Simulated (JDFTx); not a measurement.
Be: geometry relaxation (part 1 of 2)

- system: Be (P6₃/mmc, 2 atoms in the cell)
- method: Kohn-Sham DFT of a periodic cell, PBE, SG15-PBE-1.2, no spin polarisation (JDFTx 1.7.0 (patched build))

The structure derives from an entry of the Crystallography Open Database.

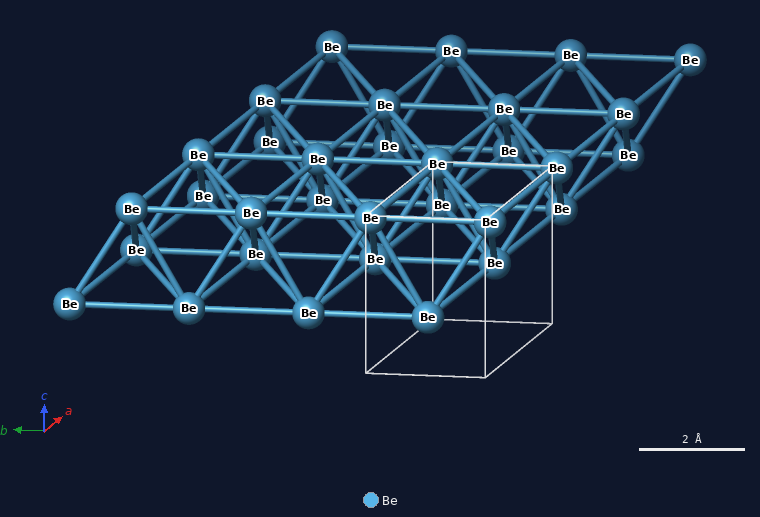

**Figure 1.** The structure as given in the input (ball-and-stick view of the cell of the calculation, repeated 4 × 4 × 1, seen at an oblique angle). An atom can appear more than once, as a periodic image. Near neighbours in the periodic cell (some may lie outside the picture): Be has 12 Be at 2.23 to 2.29 Å.

The input:
```
lattice \
    2.2853000000    -1.1426500000     0.0000000000 \
    0.0000000000     1.9791278553     0.0000000000 \
    0.0000000000     0.0000000000     3.5842000000
latt-scale 1.889726124626 1.889726124626 1.889726124626
coords-type Lattice
ion Be     0.6666666667     0.3333333333     0.7500000000 1
ion Be     0.3333333333     0.6666666667     0.2500000000 1

ion-species pseudo/Be.upf
elec-cutoff 40 320
elec-ex-corr gga-PBE
kpoint-folding 6 6 4
elec-smearing Fermi 0.0018374661
elec-n-bands 9
electronic-SCF nIterations 100 energyDiffThreshold 1e-09
electronic-minimize nIterations 30 energyDiffThreshold 1e-7
forces-output-coords Cartesian
lattice-minimize nIterations 40 energyDiffThreshold 1e-6

dump-name run.$VAR
dump End Ecomponents EigStats BandEigs Kpoints Forces Stress ElecDensity KEdensity
```

Launch command:
```bash
jdftx -c 1 -i Be.in -o Be.out
```

What the program printed:
```
*************** JDFTx 1.7.0 (patched build) ***************

Input parsed successfully to the following command list (including defaults):
[... the input with its defaults ...]

---------- Setting up symmetries ----------

Found 24 point-group symmetries of the bravais lattice
Found 24 space-group symmetries with basis
Applied RMS atom displacement 2.49334e-10 bohrs to make symmetries exact.

---------- Initializing the Grid ----------
R =
[      4.31859      -2.1593            0  ]
[            0      3.74001            0  ]
[            0            0      6.77316  ]
unit cell volume = 109.397
G =
[    1.45492   0.839996         -0  ]
[          0    1.67999          0  ]
[          0         -0    0.92766  ]
Minimum fftbox size, Smin = [  36  36  56  ]
Chosen fftbox size, S = [  36  36  56  ]

---------- Initializing tighter grid for wavefunction operations ----------
R =
[      4.31859      -2.1593            0  ]
[            0      3.74001            0  ]
[            0            0      6.77316  ]
unit cell volume = 109.397
G =
[    1.45492   0.839996         -0  ]
[          0    1.67999          0  ]
[          0         -0    0.92766  ]
Minimum fftbox size, Smin = [  28  28  40  ]
Chosen fftbox size, S = [  28  28  40  ]

---------- Exchange Correlation functional ----------
Initalized PBE GGA exchange.
Initalized PBE GGA correlation.

---------- Setting up pseudopotentials ----------
Width of ionic core gaussian charges (only for fluid interactions / plotting) set to 0

Reading pseudopotential file 'pseudo/Be.upf':
  'Be' pseudopotential, 'PBE' functional
  Generated using ONCVPSP code by D. R. Hamann
  4 valence electrons, 0 orbitals, 4 projectors, 602 radial grid points, with lMax = 1
  Core radius for overlap checks: 1.95 bohrs.

Initialized 1 species with 2 total atoms.

Folded 1 k-points by 6x6x4 to 144 k-points.

---------- Setting up k-points, bands, fillings ----------
Reduced to 21 k-points under symmetry.
Computing the number of bands and number of electrons
Calculating initial fillings.
nElectrons:   8.000000   nBands: 9   nStates: 21

----- Setting up reduced wavefunction bases (one per k-point) -----
average nbasis = 1322.576 , ideal nbasis = 1321.873

---------- Setting up ewald sum ----------
Optimum gaussian width for ewald sums = 1.699836 bohr.
Real space sum over 1521 unit cells with max indices [  6  6  4  ]
Reciprocal space sum over 2057 terms with max indices [  5  5  8  ]

---------- Allocating electronic variables ----------
Initializing wave functions:  (No orbitals for LCAO)  bandwidth-limited random numbers

--------- Lattice Minimization ---------

Setting the auxilliary hamiltonian equal to the subspace hamiltonian.

-------- Electronic minimization -----------
Will mix electronic density at each iteration.
	FillingsUpdate:  mu: +0.466934357  nElectrons: 8.000000
	FillingsUpdate:  mu: +0.198528145  nElectrons: 8.000000
SCF: Cycle:  0   F: -26.208863877174920   dF: -1.505e+01   |Residual|: 1.654e+00   |deigs|: 1.471e+00
	FillingsUpdate:  mu: +0.248247188  nElectrons: 8.000000
SCF: Cycle:  1   F: -26.516027695472989   dF: -3.072e-01   |Residual|: 1.065e+00   |deigs|: 1.132e-01
	FillingsUpdate:  mu: +0.319456767  nElectrons: 8.000000
SCF: Cycle:  2   F: -26.601185090861687   dF: -8.516e-02   |Residual|: 3.988e-01   |deigs|: 4.185e-01
	FillingsUpdate:  mu: +0.308331551  nElectrons: 8.000000
SCF: Cycle:  3   F: -26.607795849192591   dF: -6.611e-03   |Residual|: 1.111e-01   |deigs|: 8.200e-02
	FillingsUpdate:  mu: +0.306703682  nElectrons: 8.000000
SCF: Cycle:  4   F: -26.608274411005052   dF: -4.786e-04   |Residual|: 3.080e-02   |deigs|: 1.620e-02
	FillingsUpdate:  mu: +0.306179893  nElectrons: 8.000000
SCF: Cycle:  5   F: -26.608310959264220   dF: -3.655e-05   |Residual|: 2.209e-03   |deigs|: 5.947e-03
	FillingsUpdate:  mu: +0.306282257  nElectrons: 8.000000
SCF: Cycle:  6   F: -26.608311283087406   dF: -3.238e-07   |Residual|: 5.234e-04   |deigs|: 7.233e-04
	FillingsUpdate:  mu: +0.306268568  nElectrons: 8.000000
SCF: Cycle:  7   F: -26.608311339675183   dF: -5.659e-08   |Residual|: 1.938e-04   |deigs|: 1.463e-04
	FillingsUpdate:  mu: +0.306268146  nElectrons: 8.000000
SCF: Cycle:  8   F: -26.608311347468916   dF: -7.794e-09   |Residual|: 1.373e-04   |deigs|: 3.942e-05
	FillingsUpdate:  mu: +0.306271075  nElectrons: 8.000000
SCF: Cycle:  9   F: -26.608311349239614   dF: -1.771e-09   |Residual|: 1.971e-05   |deigs|: 4.406e-05
	FillingsUpdate:  mu: +0.306270431  nElectrons: 8.000000
SCF: Cycle: 10   F: -26.608311349502156   dF: -2.625e-10   |Residual|: 7.853e-06   |deigs|: 3.015e-05
	FillingsUpdate:  mu: +0.306270653  nElectrons: 8.000000
SCF: Cycle: 11   F: -26.608311349554892   dF: -5.274e-11   |Residual|: 1.553e-06   |deigs|: 3.065e-05
SCF: Converged (|Delta E|<1.000000e-09 for 2 iters).

Setting wave functions to eigenvectors of Hamiltonian
# Lattice vectors:
R =
[      4.31859      -2.1593            0  ]
[            0      3.74001            0  ]
[            0            0      6.77316  ]
unit cell volume = 109.397

# Strain tensor in Cartesian coordinates:
[            0            0            0  ]
[            0            0            0  ]
[            0            0            0  ]

# Stress tensor in Cartesian coordinates [Eh/a0^3]:
[ -5.68708e-05            0            0  ]
[            0 -5.68708e-05            0  ]
[            0            0  0.000330178  ]

# Ionic positions in lattice coordinates:
ion Be   0.666666666666667   0.333333333333333   0.750000000000000 1
ion Be   0.333333333333333   0.666666666666667   0.250000000000000 1

# Forces in Cartesian coordinates:
force Be  -0.000000000000000  -0.000000000000000   0.000000000000000 1
force Be   0.000000000000000  -0.000000000000000   0.000000000000000 1

# Energy components:
   Eewald =      -12.1706701786373408
       EH =        2.8080102479205018
     Eloc =        0.7963537751108032
      Enl =      -25.9388450306524909
      Exc =       -4.2080234275161192
       KE =       12.1048741140254776
-------------------------------------
     Etot =      -26.6083004997491699
       TS =        0.0000108498057211
-------------------------------------
        F =      -26.6083113495548922

LatticeMinimize: Iter:   0  F: -26.608311349554892  |grad|_K:  7.773e-03

-------- Electronic minimization -----------
Will mix electronic density at each iteration.
	FillingsUpdate:  mu: +0.306270653  nElectrons: 8.000000
	FillingsUpdate:  mu: +0.306690516  nElectrons: 8.000000
SCF: Cycle:  0   F: -26.608369776532012   dF: -4.612e-05   |Residual|: 2.243e-03   |deigs|: 5.712e-05
	FillingsUpdate:  mu: +0.306696515  nElectrons: 8.000000
SCF: Cycle:  1   F: -26.608369948542283   dF: -1.720e-07   |Residual|: 1.205e-03   |deigs|: 9.602e-05
	FillingsUpdate:  mu: +0.306703348  nElectrons: 8.000000
SCF: Cycle:  2   F: -26.608370018007239   dF: -6.946e-08   |Residual|: 6.374e-05   |deigs|: 1.105e-04
	FillingsUpdate:  mu: +0.306702535  nElectrons: 8.000000
SCF: Cycle:  3   F: -26.608370022443872   dF: -4.437e-09   |Residual|: 2.578e-05   |deigs|: 1.284e-05
	FillingsUpdate:  mu: +0.306702188  nElectrons: 8.000000
SCF: Cycle:  4   F: -26.608370023580122   dF: -1.136e-09   |Residual|: 5.312e-06   |deigs|: 2.176e-03
	FillingsUpdate:  mu: +0.306702293  nElectrons: 8.000000
SCF: Cycle:  5   F: -26.608370023756091   dF: -1.760e-10   |Residual|: 3.590e-06   |deigs|: 1.591e-04
	FillingsUpdate:  mu: +0.306702316  nElectrons: 8.000000
SCF: Cycle:  6   F: -26.608370023796802   dF: -4.071e-11   |Residual|: 2.503e-06   |deigs|: 1.398e-05
SCF: Converged (|Delta E|<1.000000e-09 for 2 iters).

Setting wave functions to eigenvectors of Hamiltonian
LatticeMinimize: 	Wolfe criterion not satisfied: alpha: 1  (E-E0)/|gdotd0|: -0.971056  gdotd/gdotd0: 0.940513 (taking cubic step)

-------- Electronic minimization -----------
Will mix electronic density at each iteration.
	FillingsUpdate:  mu: +0.306702316  nElectrons: 8.000000
	FillingsUpdate:  mu: +0.307546614  nElectrons: 8.000000
SCF: Cycle:  0   F: -26.608475901000464   dF: -1.851e-04   |Residual|: 4.535e-03   |deigs|: 3.523e-05
	FillingsUpdate:  mu: +0.307557294  nElectrons: 8.000000
SCF: Cycle:  1   F: -26.608476419686784   dF: -5.187e-07   |Residual|: 2.410e-03   |deigs|: 1.950e-04
	FillingsUpdate:  mu: +0.307569592  nElectrons: 8.000000
SCF: Cycle:  2   F: -26.608476616579015   dF: -1.969e-07   |Residual|: 1.131e-04   |deigs|: 2.204e-04
	FillingsUpdate:  mu: +0.307569399  nElectrons: 8.000000
SCF: Cycle:  3   F: -26.608476631322084   dF: -1.474e-08   |Residual|: 5.126e-05   |deigs|: 1.457e-05
	FillingsUpdate:  mu: +0.307570417  nElectrons: 8.000000
SCF: Cycle:  4   F: -26.608476634485783   dF: -3.164e-09   |Residual|: 7.106e-06   |deigs|: 5.735e-06
	FillingsUpdate:  mu: +0.307570379  nElectrons: 8.000000
SCF: Cycle:  5   F: -26.608476635026090   dF: -5.403e-10   |Residual|: 5.994e-06   |deigs|: 4.683e-06
	FillingsUpdate:  mu: +0.307570377  nElectrons: 8.000000
SCF: Cycle:  6   F: -26.608476635148143   dF: -1.221e-10   |Residual|: 7.429e-06   |deigs|: 4.449e-06
SCF: Converged (|Delta E|<1.000000e-09 for 2 iters).

Setting wave functions to eigenvectors of Hamiltonian
# Lattice vectors:
R =
[      4.32212     -2.16106            0  ]
[            0      3.74306            0  ]
[            0            0       6.7411  ]
unit cell volume = 109.057

# Strain tensor in Cartesian coordinates:
[  0.000816127            0            0  ]
[            0  0.000816127            0  ]
[            0            0  -0.00473239  ]

# Stress tensor in Cartesian coordinates [Eh/a0^3]:
[ -4.81373e-05            0            0  ]
[            0 -4.81373e-05            0  ]
[            0            0  0.000271455  ]

# Ionic positions in lattice coordinates:
ion Be   0.666666666666667   0.333333333333333   0.750000000000000 1
ion Be   0.333333333333333   0.666666666666667   0.250000000000000 1

# Forces in Cartesian coordinates:
force Be  -0.000000000000000  -0.000000000000000  -0.000000000000000 1
force Be   0.000000000000000   0.000000000000000   0.000000000000000 1

# Energy components:
   Eewald =      -12.1825132058613423
       EH =        2.8054127181746562
     Eloc =        0.8096141978752457
      Enl =      -25.9413619996757134
      Exc =       -4.2094516497943157
       KE =       12.1098299639504692
-------------------------------------
     Etot =      -26.6084699753310048
       TS =        0.0000066598171377
-------------------------------------
        F =      -26.6084766351481434

LatticeMinimize: Iter:   1  F: -26.608476635148143  |grad|_K:  6.382e-03  alpha:  3.000e+00  linmin: -1.000e+00
```
